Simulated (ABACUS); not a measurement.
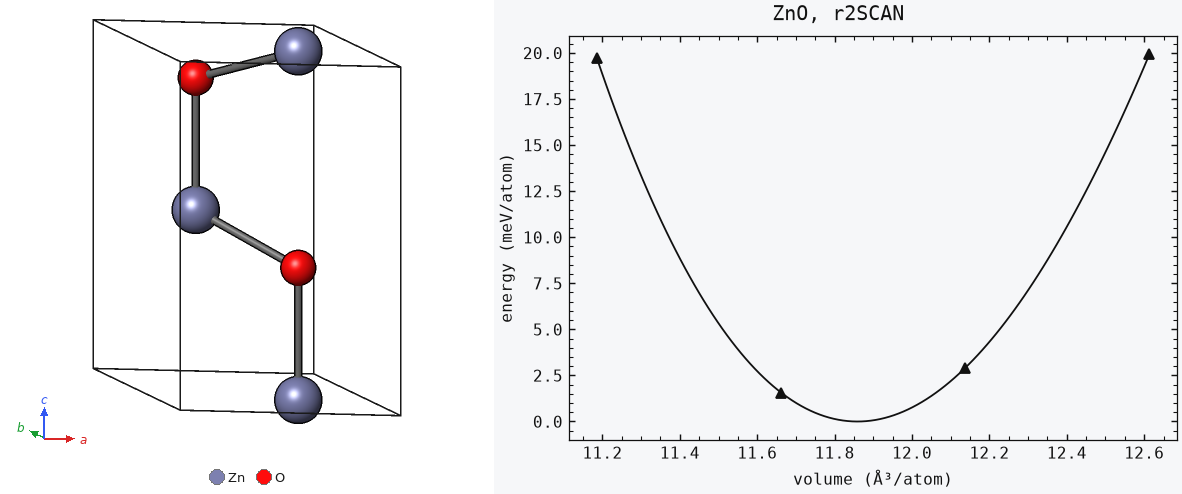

The picture above shows the energy against volume for ZnO, space group P6_3mc (No. 186). The conventional cell is drawn beside the plot.

Starting cell:
```
CELL_PARAMETERS angstrom
3.24931 0.00000 0.00000
-1.62465 2.81398 0.00000
0.00000 0.00000 5.20571
ATOMIC_POSITIONS crystal
Zn 0.66667 0.33333 0.00000
Zn 0.33333 0.66667 0.50000
O 0.33333 0.66667 0.87901
O 0.66667 0.33333 0.37901
```

Computed with ABACUS 3.10.1: DFT in plane waves or numerical atomic orbitals with pseudopotentials, no spin polarisation; energies at scaled volumes of the given cell, shape and fractions fixed, counted from the fit's minimum, third-order Birch-Murnaghan fit. Level: r2SCAN.

| setting | value |
| --- | --- |
| k mesh | 6×6×3 |
| occupations | Fermi–Dirac |
| smearing width | 0.05 eV |
| potentials | SG15 ONCV 1.2 PBE |
| wave cutoff | 1320 eV |
| density cutoff | 5279 eV |
| program settings | basis pw |

### Give the fitted equation-of-state parameters.

A third-order Birch–Murnaghan fit gives V0 = 11.86 Å³/atom, B0 = 149 GPa and B′ = 4.4.

Caveats: the atomic fractions, and in a volume scan the shape, are frozen while scaling, which makes layered, chain and framework solids too stiff.

Cost: 4 of the runs behind this (r2SCAN equation of state; inputs of 4 atoms) took 84 s to 1.7 min of wall time each, on 4 MPI ranks of Intel Xeon Platinum 8375C (Ice Lake). The hosts were shared, so the times are rough.
